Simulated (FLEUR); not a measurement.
System: Bi₂Te₃, space group R-3m, 5 atoms in the primitive cell.

Space group R-3m:H (No. 166). a = 4.386 Å, b = 4.386 Å, c = 30.497 Å, α = 90.00°, β = 90.00°, γ = 120.00°
```tsv
atom	site	symmetry	x	y	z
Bi	6c	3m	0.6667	0.3333	0.9333
Te	6c	3m	0.0000	0.0000	0.7905
Te	3a	-3m	0.0000	0.0000	0.0000
```

Method: Wu-Cohen GGA, all-electron, no spin polarisation, no spin-orbit coupling, 7×7×7 k mesh, Fermi-Dirac smearing of 0.05 eV (FLEUR).

What will the band structure look like? The path is Γ–L–B1|B–Z–Γ–X|Q–F|P1–Z|L–P.

The material is gapped. The gap along this path is 0.23 eV and direct: both edges lie at Γ. The top valence level at Γ is a single band, not degenerate (spin aside). The top valence band spans 1.5 eV and the lowest conduction band 1.9 eV. The direct gaps are 0.23 eV at Γ, 1.28 eV at Z and 2.38 eV at P.

Spin-orbit coupling is left out, which matters for Bi and Te and can close so small a gap. With spin-orbit coupling the bands at Γ invert, which makes this a topological insulator. In reduced coordinates of the cell that was run, L is (0.5, 0, 0), B1 is (0.5, 0.177, −0.177), B is (0.823, 0.5, 0.177), Z is (0.5, 0.5, 0.5), X is (0.339, 0, −0.339), Q is (0.661, 0.339, 0), F is (0.5, 0.5, 0), P1 is (0.661, 0.661, 0.177) and P is (0.823, 0.339, 0.339).

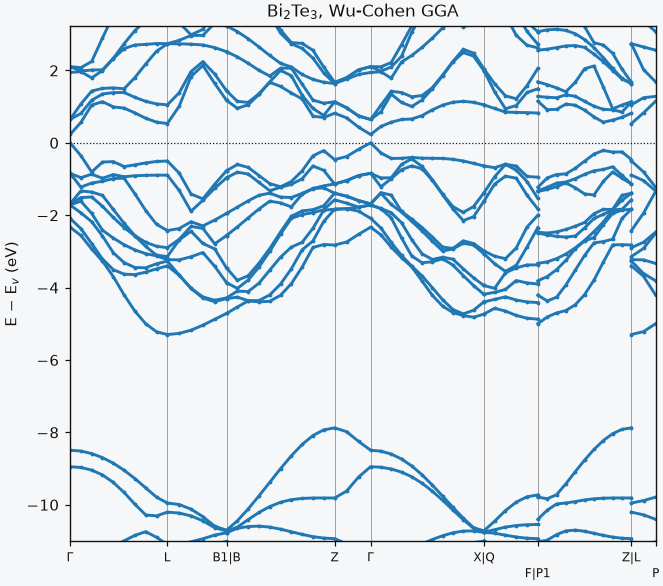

Band structure. Energies are counted from the top of the valence band.

Cost: the WC band structure behind this (5 atoms in its input) took 11 min (wall time) on one thread of AMD EPYC 7R43 (Zen 3). The command was `inpgen -f crystal.txt -profile fastHighL; fleur; fleur (bands)`. The host was shared, so the time is rough.
